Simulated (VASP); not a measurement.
System: CoO, space group P3m1 (No. 156), 4 atoms in the cell.

```
Co O
1.0
     3.19765    0.00000    0.00000
    -1.59882    2.76924    0.00000
     0.00000    0.00000    5.22871
Co O
2 2
Direct
  0.33333 0.66667 0.50336
  0.00000 0.00000 0.00347
  0.33333 0.66667 0.87156
  0.00000 0.00000 0.37161
```

Computed with VASP: PBE with dDsC dispersion, Co d U = 5 eV, VASP PAW PBE potentials, release 64 (Co, O), collinear spin, ferrimagnetic start, no spin-orbit coupling, 10×10×5 k mesh, 520 eV cutoff, Gaussian smearing of 0.01 eV.

What will the band structure look like? The path is Γ–M–K–Γ–A–L–H–A|L–M|K–H.

The material is gapped. The gap along this path is 1.56 eV and indirect, from the valence-band top at A to the conduction-band bottom at Γ; the smallest direct gap is 1.67 eV, at Γ. Two bands meet at the valence-band top at A: it is doubly degenerate (spin aside). The top valence band spans 0.9 eV and the lowest conduction band 2.2 eV. The direct gaps are 3.50 eV at A, 3.28 eV at K and 3.36 eV at M.

The run ends antiferromagnetic, with site moments up to 2.72 μB. The magnetic state is the one that this start led to; another may lie lower. The cell is at 5 GPa in this functional. Most measured crystals of this composition in the Crystallography Open Database have another space group (No. 225).

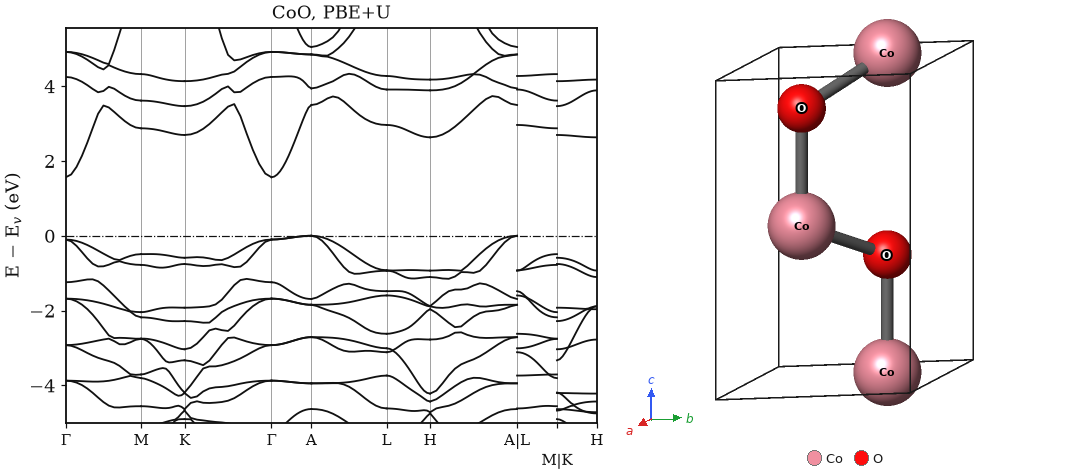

Band structure, beside the structure. Energies are counted from the top of the valence band.

The VASP run behind this (4 atoms in its input) needed 8.1 min of wall time on one MPI rank of AMD EPYC 7R43 (Zen 3). Launch command: `mpirun -np 1 vasp_std > vasp.out`. The host was shared with other jobs.
